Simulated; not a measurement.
## Single-point calculation, with input and output: Ta₂N (part 2 of 2)

The same run, continued: Ta₂N (P-31m, 54 atoms in the cell); DFT PBE, scalar-relativistic, plane waves, PAW, no spin polarisation; cutoff 420 eV, 3×3×1 k-mesh, Gaussian smearing of 0.05 eV. The structure derives from a Materials Project entry.

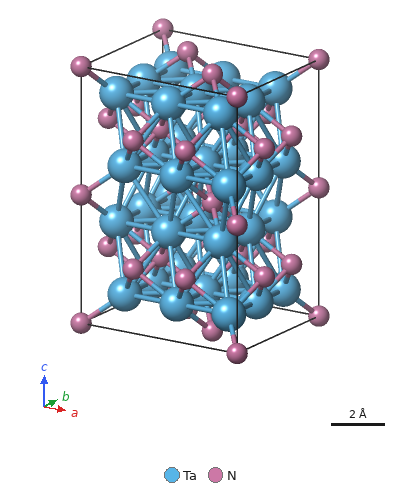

*The structure as given in the input (ball-and-stick view of the cell of the calculation, seen slightly off an axis). An atom can appear more than once, as a periodic image.*

Output, continued:
```
--- Forces (eV/Å), atoms counted from 1 ---
  atom   1  Ta     0.19340260     0.33498313    -0.03150842
  atom   2  Ta     0.19340260     0.33498313    -0.03150842
  atom   3  Ta     0.19340260     0.33498313    -0.03150842
  atom   4  Ta     0.19340260     0.33498313    -0.03150842
  atom   5  Ta     0.19340260     0.33498313    -0.03150842
  atom   6  Ta     0.19340260     0.33498313    -0.03150842
  atom   7  Ta     0.19340260    -0.33498313    -0.03150842
  atom   8  Ta     0.19340260    -0.33498313    -0.03150842
  atom   9  Ta     0.19340260    -0.33498313    -0.03150842
  atom  10  Ta     0.19340260    -0.33498313    -0.03150842
  atom  11  Ta     0.19340260    -0.33498313    -0.03150842
  atom  12  Ta     0.19340260    -0.33498313    -0.03150842
  atom  13  Ta    -0.38680520    -0.00000000    -0.03150842
  atom  14  Ta    -0.38680520    -0.00000000    -0.03150842
  atom  15  Ta    -0.38680520    -0.00000000    -0.03150842
  atom  16  Ta    -0.38680520    -0.00000000    -0.03150842
  atom  17  Ta    -0.38680520    -0.00000000    -0.03150842
  atom  18  Ta    -0.38680520    -0.00000000    -0.03150842
  atom  19  Ta    -0.19340260    -0.33498313     0.03150842
  atom  20  Ta    -0.19340260    -0.33498313     0.03150842
  atom  21  Ta    -0.19340260    -0.33498313     0.03150842
  atom  22  Ta    -0.19340260    -0.33498313     0.03150842
  atom  23  Ta    -0.19340260    -0.33498313     0.03150842
  atom  24  Ta    -0.19340260    -0.33498313     0.03150842
  atom  25  Ta    -0.19340260     0.33498313     0.03150842
  atom  26  Ta    -0.19340260     0.33498313     0.03150842
  atom  27  Ta    -0.19340260     0.33498313     0.03150842
  atom  28  Ta    -0.19340260     0.33498313     0.03150842
  atom  29  Ta    -0.19340260     0.33498313     0.03150842
  atom  30  Ta    -0.19340260     0.33498313     0.03150842
  atom  31  Ta     0.38680520     0.00000000     0.03150842
  atom  32  Ta     0.38680520     0.00000000     0.03150842
  atom  33  Ta     0.38680520     0.00000000     0.03150842
  atom  34  Ta     0.38680520     0.00000000     0.03150842
  atom  35  Ta     0.38680520     0.00000000     0.03150842
  atom  36  Ta     0.38680520     0.00000000     0.03150842
  atom  37  N     -0.00000000     0.00000000     0.00000000
  atom  38  N     -0.00000000     0.00000000     0.00000000
  atom  39  N      0.00000000     0.00000000     0.00000000
  atom  40  N      0.00000000     0.00000000     0.00000000
  atom  41  N      0.00000000     0.00000000     0.00000000
  atom  42  N      0.00000000     0.00000000     0.00000000
  atom  43  N     -0.00000000    -0.00000000    -0.00000000
  atom  44  N     -0.00000000    -0.00000000    -0.00000000
  atom  45  N     -0.00000000    -0.00000000    -0.00000000
  atom  46  N     -0.00000000     0.00000000    -0.00000000
  atom  47  N     -0.00000000    -0.00000000    -0.00000000
  atom  48  N     -0.00000000    -0.00000000    -0.00000000
  atom  49  N     -0.00000000    -0.00000000     0.00000000
  atom  50  N      0.00000000     0.00000000     0.00000000
  atom  51  N     -0.00000000     0.00000000    -0.00000000
  atom  52  N      0.00000000     0.00000000    -0.00000000
  atom  53  N     -0.00000000    -0.00000000     0.00000000
  atom  54  N      0.00000000     0.00000000     0.00000000
  max |Σ_I F_I| component: 5.03e-16 eV/Å
--- Band table (eV) ---
  k-point 0: bands = ["-48.5446", "-48.5109", "-48.5038", "-48.4951", "-48.4951", "-48.4951", "-48.4951", "-48.4948", "-48.4948", "-48.4762", ... 113 levels left out ..., "-14.7389", "-14.7389", "-14.7319", "-14.7319", "-14.7192", "-14.7192", "-14.6998", "-14.6998", "-14.6908", "-14.6908", "-14.6908", "-14.6908", "-14.6359", "-14.6359", "-14.6123", "-14.6123", "-14.6109", "-14.6109", "-14.6109", "-14.6109", "-14.5930", "2.0940", "2.9900", "3.1942", "3.1942", "3.1978", "3.2270", "3.2270", "3.2364",
      "3.2364", "3.2364", "3.2364", "3.2656", "3.2656", "3.2656", "3.2656", "3.4926", "3.5340", "4.0734", "11.3365", "11.4183", "11.4183", "11.5098", "11.5098", "11.5098", "11.5098", "11.5435", "11.5435", "11.7772", "12.1473", "12.1473", "12.3164", "12.3164", "12.3164", "12.3164", "12.6670", "12.6692", "12.6692", "12.9286", "12.9286", "13.0112", "13.0112", "13.0112", "13.0112", "13.0880", "13.0880", "13.1814", "13.1814", "13.1814",
      "13.1814", "13.2102", "13.2102", "13.3346", "13.3346", "13.3346", "13.3346", "13.5616", "13.5922", "13.5922", "13.6181", "13.6181", "13.6970", "13.8740", "13.8740", "13.8891", "14.0046", "14.0232", "14.0232", "14.3204", "14.3204", "14.3204", "14.3204", "14.4417", "14.4417", "15.8226", "15.8226", "15.8226", "15.8226", "16.0044", "16.0044", "16.0302", "16.0302", "16.5540", "16.5540", "16.6638", "16.6638", "16.6638", "16.6638", "16.7155",
      "16.9170", "16.9728", "16.9837", "16.9837", "16.9837", "16.9837", "17.1736", "17.1736", "17.1736", "17.1736", "17.2138", "17.2138", "17.2509", "17.2509", "17.4329", "17.6075", "17.6075", "17.6574", "17.6574", "17.9014", "17.9014", "18.0210", "18.0250", "18.0250", "18.0250", "18.0250", "18.1299", "18.1299", "18.2254", "18.2906", "18.2906", "18.4281", "18.4281", "18.4281", "18.4281", "18.4793", "18.4793", "18.9439", "19.0815", "19.3882",
      "19.3882", "19.3975", "19.3975", "19.3975", "19.3975", "19.4987", "19.7774", "19.7774", "20.5132", "20.5132", "20.5866", "20.5866", "20.6052", "20.6052", "20.6052", "20.6052", "20.6689", "20.6689", "20.7140", "20.7140", "20.7360", "21.0005", "21.0005", "21.1816", "21.1816", "21.1816", "21.1816", "21.5360", "21.5360", "21.6022", "21.6022", "21.7356", "21.7356", "21.7356", "21.7356", "21.9079", "21.9079", "22.0027", "22.0027", "22.3694",
      "22.3694", "22.3694", "22.3694", "22.5705", "22.5705", "22.6403", "22.6403", "22.6615", "22.6615", "22.7025", "22.7025"]
  k-point 1: bands = ["-48.5373", "-48.5184", "-48.5054", "-48.5030", "-48.5028", "-48.4987", "-48.4915", "-48.4859", "-48.4818", "-48.4817", ... 113 levels left out ..., "-14.7604", "-14.7545", "-14.7382", "-14.7328", "-14.7244", "-14.7221", "-14.7175", "-14.7164", "-14.7070", "-14.6918", "-14.6882", "-14.6714", "-14.6531", "-14.6409", "-14.6374", "-14.6333", "-14.6269", "-14.6238", "-14.6040", "-14.6021", "-14.5968", "2.2804", "2.7424", "3.0025", "3.0397", "3.1455", "3.1813", "3.1962", "3.1970",
      "3.1976", "3.1996", "3.2823", "3.3385", "3.3804", "3.4643", "3.4702", "3.5670", "3.6170", "3.9450", "11.3023", "11.4132", "11.5896", "11.6070", "11.6218", "11.6874", "11.7556", "11.7691", "11.9017", "11.9214", "12.0992", "12.1242", "12.1391", "12.1420", "12.1779", "12.2989", "12.3083", "12.3095", "12.5548", "12.5976", "12.6761", "12.7480", "12.8115", "12.8284", "12.8622", "12.9894", "13.1034", "13.1169", "13.1411", "13.2220",
      "13.2345", "13.2847", "13.3076", "13.3713", "13.3874", "13.4589", "13.4775", "13.5730", "13.6272", "13.7472", "13.7537", "13.8067", "13.8124", "13.8380", "13.9857", "13.9959", "14.0628", "14.1047", "14.2048", "14.2093", "14.2713", "14.3060", "14.3225", "14.3721", "14.5527", "15.4211", "15.6693", "15.9274", "15.9856", "15.9945", "16.1209", "16.1697", "16.2746", "16.4292", "16.4610", "16.6474", "16.6845", "16.7306", "16.7306", "16.8153",
      "16.8687", "16.9020", "16.9137", "16.9404", "16.9682", "17.0268", "17.0742", "17.0826", "17.1889", "17.2655", "17.2895", "17.3338", "17.3708", "17.5012", "17.5113", "17.6038", "17.6955", "17.7065", "17.8056", "17.8437", "17.8707", "17.8864", "17.9388", "17.9430", "17.9508", "17.9601", "18.0062", "18.0744", "18.2684", "18.2721", "18.3150", "18.3764", "18.3781", "18.4036", "18.4168", "18.5008", "18.6112", "18.7213", "18.7780", "18.9403",
      "18.9617", "18.9785", "19.5062", "19.5841", "19.6855", "19.7493", "19.7848", "19.9016", "20.1147", "20.1426", "20.2095", "20.2651", "20.2765", "20.2978", "20.3109", "20.4737", "20.4821", "20.6136", "20.6364", "20.7895", "20.8644", "20.9038", "20.9428", "20.9670", "20.9975", "21.0005", "21.0031", "21.0327", "21.2766", "21.4798", "21.4840", "21.6551", "21.8323", "21.8494", "21.8951", "21.9198", "21.9559", "21.9752", "22.0633", "22.1064",
      "22.2490", "22.2931", "22.3571", "22.3756", "22.4734", "22.4913", "22.4934", "22.5226", "22.5259", "22.5464", "22.5856"]
  k-point 2: bands = ["-48.5242", "-48.5242", "-48.5242", "-48.4958", "-48.4958", "-48.4958", "-48.4898", "-48.4898", "-48.4898", "-48.4835", ... 113 levels left out ..., "-14.7457", "-14.7457", "-14.7457", "-14.7441", "-14.7441", "-14.7441", "-14.7126", "-14.7126", "-14.7126", "-14.6758", "-14.6758", "-14.6758", "-14.6462", "-14.6462", "-14.6462", "-14.6422", "-14.6422", "-14.6422", "-14.6008", "-14.6008", "-14.6008", "2.6024", "2.6024", "2.6024", "3.1174", "3.1174", "3.1174", "3.1994", "3.1994",
      "3.1994", "3.3738", "3.3738", "3.3738", "3.3866", "3.3866", "3.3866", "3.7385", "3.7385", "3.7385", "11.5173", "11.5173", "11.5173", "11.6364", "11.6364", "11.6364", "11.9435", "11.9435", "11.9435", "12.0630", "12.0630", "12.0630", "12.1274", "12.1274", "12.1274", "12.3122", "12.3122", "12.3122", "12.5332", "12.5332", "12.5332", "12.5487", "12.5487", "12.5487", "12.9097", "12.9097", "12.9097", "13.0533", "13.0533", "13.0533",
      "13.3628", "13.3628", "13.3628", "13.3676", "13.3676", "13.3676", "13.6751", "13.6751", "13.6751", "13.9265", "13.9265", "13.9265", "13.9464", "13.9464", "13.9464", "14.0504", "14.0504", "14.0504", "14.1796", "14.1796", "14.1796", "14.2390", "14.2390", "14.2390", "15.1949", "15.1949", "15.1949", "15.9750", "15.9750", "15.9750", "16.3990", "16.3990", "16.3990", "16.4583", "16.4583", "16.4583", "16.6517", "16.6517", "16.6517", "16.7764",
      "16.7764", "16.7764", "16.9439", "16.9439", "16.9439", "17.2834", "17.2834", "17.2834", "17.3034", "17.3034", "17.3034", "17.4112", "17.4112", "17.4112", "17.5857", "17.5857", "17.5857", "17.6546", "17.6546", "17.6546", "17.8816", "17.8816", "17.8816", "17.8981", "17.8981", "17.8981", "17.9285", "17.9285", "17.9285", "18.4918", "18.4918", "18.4918", "18.5108", "18.5108", "18.5108", "18.6555", "18.6555", "18.6555", "18.6621", "18.6621",
      "18.6621", "19.4761", "19.4761", "19.4761", "19.6658", "19.6658", "19.6658", "19.8798", "19.8798", "19.8798", "20.0524", "20.0524", "20.0524", "20.1721", "20.1721", "20.1721", "20.5575", "20.5575", "20.5575", "20.5943", "20.5943", "20.5943", "20.9618", "20.9618", "20.9618", "21.3337", "21.3337", "21.3337", "21.6946", "21.6946", "21.6946", "21.7028", "21.7028", "21.7028", "21.8241", "21.8241", "21.8241", "21.8316", "21.8316", "21.8316",
      "22.0714", "22.0714", "22.0714", "22.3911", "22.3911", "22.3911", "22.4865", "22.4865", "22.4865", "22.5866", "22.5866"]
```

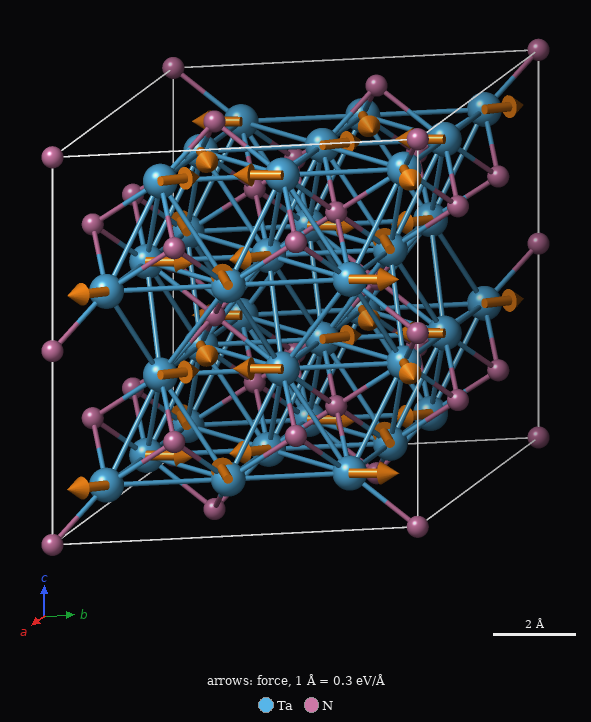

*Forces on the atoms as orange arrows (ball-and-stick view of the cell of the calculation, seen slightly off an axis).*

The largest act on all 36 Ta atoms (0.39 eV/Å). Atoms are counted from 1 in the order of the input and aren't labelled in the picture. 

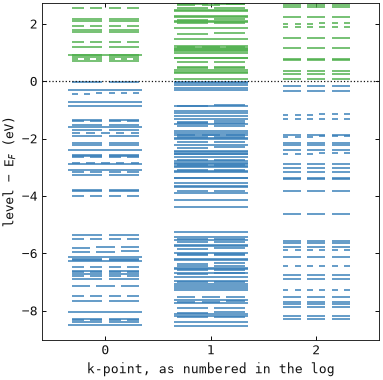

*Kohn–Sham levels near the Fermi level (dotted) at the few k-points that the log prints; levels within 0.02 eV of each other stand side by side.*

The system is metallic on the full mesh.

Timing: the run behind this (54 atoms in its input) took 12 s of wall time on 8 threads of Arm Neoverse N1, with a peak memory of 3.4 GiB. The command was `dft run input.yaml --threads 8 --pin off --max-ram 16384MiB --backend cpu --events-out ev --progress --plain --runs-dir out`. The host was shared, and the program was a development build.
